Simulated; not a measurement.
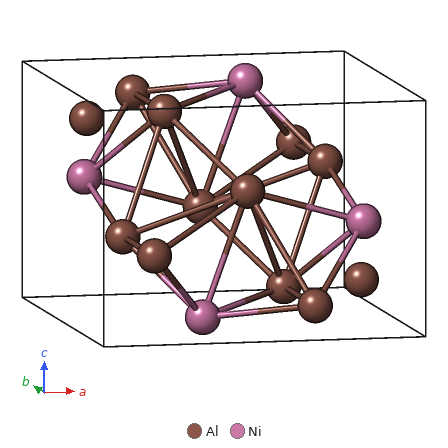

System: Al₃Ni, space group Pnma (No. 62). The picture shows the conventional cell.

Structure:
```xyz
16
Lattice="6.5891 0.0000 0.0000 0.0000 7.3176 0.0000 0.0000 0.0000 4.7626" Properties=species:S:1:pos:R:3 pbc="T T T"
Al    0.0654    1.8294    4.3574
Al    1.1279    3.2471    1.7438
Al    1.1279    0.4117    1.7438
Al    2.1667    4.0706    4.1251
Al    4.4225    3.2471    0.6375
Al    5.4613    6.9059    3.0188
Al    4.4225    0.4117    0.6375
Al    5.4613    4.0706    3.0188
Al    2.1667    6.9059    4.1251
Al    3.3600    1.8294    2.7865
Al    6.5237    5.4882    0.4052
Al    3.2292    5.4882    1.9761
Ni    5.7376    1.8294    2.1070
Ni    2.4430    1.8294    0.2743
Ni    0.8516    5.4882    2.6556
Ni    4.1461    5.4882    4.4883
```

Input of one of the runs behind the figure:
```
crystal:
  lattice:
    - [6.55890518, 0.0, 0.0]
    - [0.0, 7.30433827, 0.0]
    - [0.0, 0.0, 4.77057136]
  atoms:
    - { symbol: Al, position: [0.01038413, 0.25, 0.91571248] }
    - { symbol: Al, position: [0.17132076, 0.44389873, 0.36380374] }
    - { symbol: Al, position: [0.17132076, 0.05610127, 0.36380374] }
    - { symbol: Al, position: [0.32867924, 0.55610127, 0.86380374] }
    - { symbol: Al, position: [0.67132076, 0.44389873, 0.13619626] }
    - { symbol: Al, position: [0.82867924, 0.94389873, 0.63619626] }
    - { symbol: Al, position: [0.67132076, 0.05610127, 0.13619626] }
    - { symbol: Al, position: [0.82867924, 0.55610127, 0.63619626] }
    - { symbol: Al, position: [0.32867924, 0.94389873, 0.86380374] }
    - { symbol: Al, position: [0.51038413, 0.25, 0.58428752] }
    - { symbol: Al, position: [0.98961587, 0.75, 0.08428752] }
    - { symbol: Al, position: [0.48961587, 0.75, 0.41571248] }
    - { symbol: Ni, position: [0.87107884, 0.25, 0.44428404] }
    - { symbol: Ni, position: [0.37107884, 0.25, 0.05571596] }
    - { symbol: Ni, position: [0.12892116, 0.75, 0.55571596] }
    - { symbol: Ni, position: [0.62892116, 0.75, 0.94428404] }
basis:
  ecutwfc: 420
kpoints:
  mp_grid: { grid: [6, 6, 8] }
hamiltonian:
  xc: pbesol
scf:
  occupations: { method: gaussian, width: 0.1 }
output:
  forces: true
  stress: true
  eigenvalues: true
  write_density: true
  write_potential: true
  elf: true
  volumetric_format: npy
relax:
  adjacent_minimum: "off"
  f_tol: 0.005
  max_steps: 80
  cell: { stress_tol: 0.05 }
```

Run as:
```bash
dft run input.yaml --threads 4 --pin off --max-ram 10240MiB --backend cpu --events-out ev --progress --plain --runs-dir out
```

How it was computed, with an electronic-structure code: third-order Birch-Murnaghan fit to density functional energies at scaled volumes of the given relaxed cell, shape and atoms relaxed at each volume (as far as symmetry leaves them free); energies count from the fitted minimum; plane waves with PAW datasets, Γ-centred k mesh. Level: PBEsol, no spin polarisation.

wave cutoff 420 eV; k mesh 6×6×8; occupations Gaussian; smearing width 0.1 eV.

Predict the energy above the minimum and pressure against volume. The volume takes the values 12.630, 13.061, 13.491, 13.922, 14.352, 14.783, 15.213, 15.788 Å³/atom.

A third-order Birch–Murnaghan fit gives V0 = 14.35 Å³/atom, B0 = 121 GPa and B′ = 4.3. The energy above the minimum is 98.0 meV/atom at volume 12.630 Å³/atom and 46.0 meV/atom at 15.788 Å³/atom; the lowest computed point is at volume 14.352 Å³/atom (0.0 meV/atom). The pressure falls from 20.41 GPa at volume 12.630 Å³/atom to −9.41 GPa at 15.788 Å³/atom, and changes sign near 14.35 Å³/atom. The solid is metallic at every point.

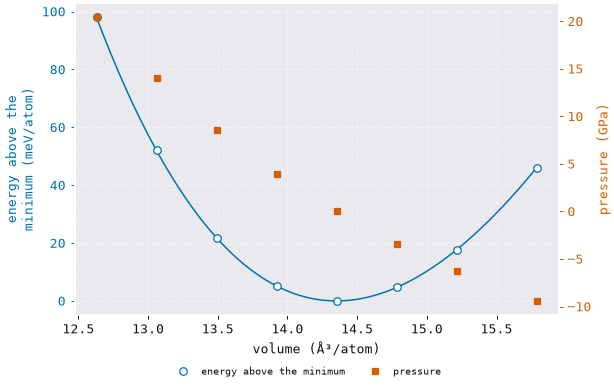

Note: no spin polarisation, a magnetic state may lie lower.

Wall-clock times with 16 atoms in the input, where recorded: PBEsol fixed-volume relaxation (7 runs), 1.7 to 2.9 min each; PBEsol cell relaxation, 2.9 min. They ran on 4 threads of AMD EPYC 7R43 (Zen 3). Each time covers all that its run computed. The hosts were shared, so the times are rough. The program was a development build.
